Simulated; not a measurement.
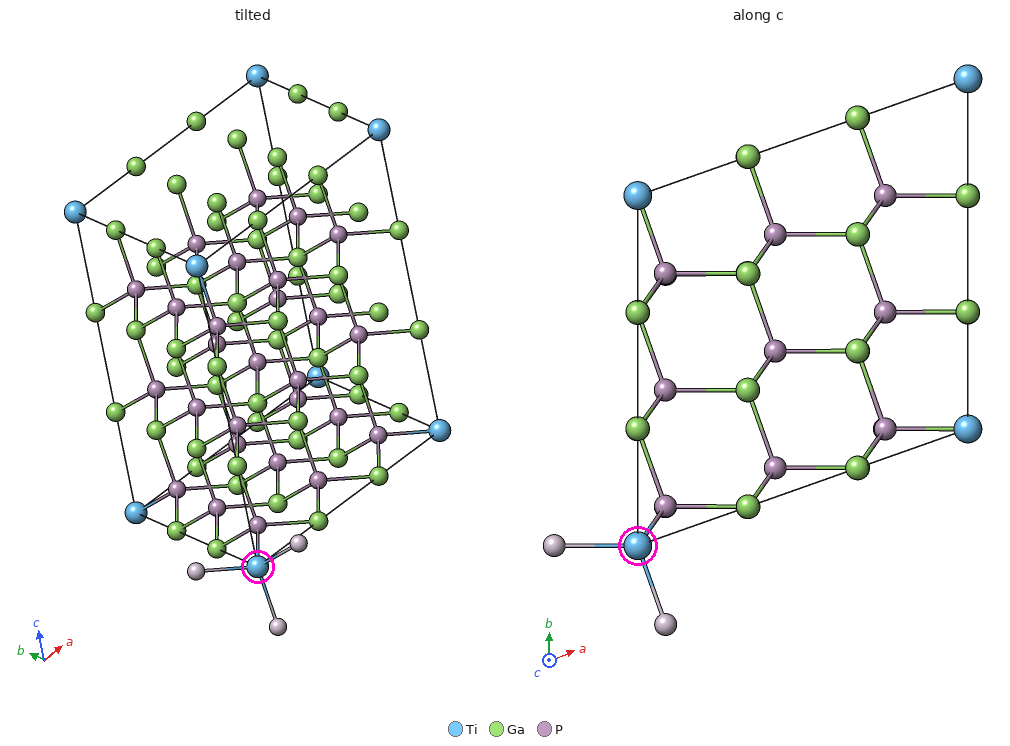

A ball-and-stick rendering, viewed slightly off an axis and along the c axis. The wireframe shows the simulation cell. The neighbours of the ringed atom that lie outside the box are added in fainter colours.

Sticks mark Ga–P up to 2.98 Å, P–Ti up to 3.04 Å (cut-off distances).

The composition is TiGa26P27.

What does the coordination shell of Ga look like?

Answer. Four P in a tetrahedral arrangement.

Identify the circled atom and its coordination.

Answer. It is the only titanium atom in the cell, bonded to four P in a tetrahedral arrangement.

Is the bonded network molecular, chain-like, layered or three-dimensional?

Answer. The bonds build a three-dimensional framework.

It goes back to a structure listed in the Materials Project, repeated into a supercell with a point defect put in. The atoms were relaxed in a fixed cell with DFT PBE, scalar-relativistic, plane waves, PAW.

Timing: the PBE relaxation behind this (54 atoms in its input) needed 3.3 min (wall time) on 8 threads of AMD EPYC 9R45 (Zen 5), with a peak memory of 13 GiB. The host was shared, so the time is rough. The program was a development build.
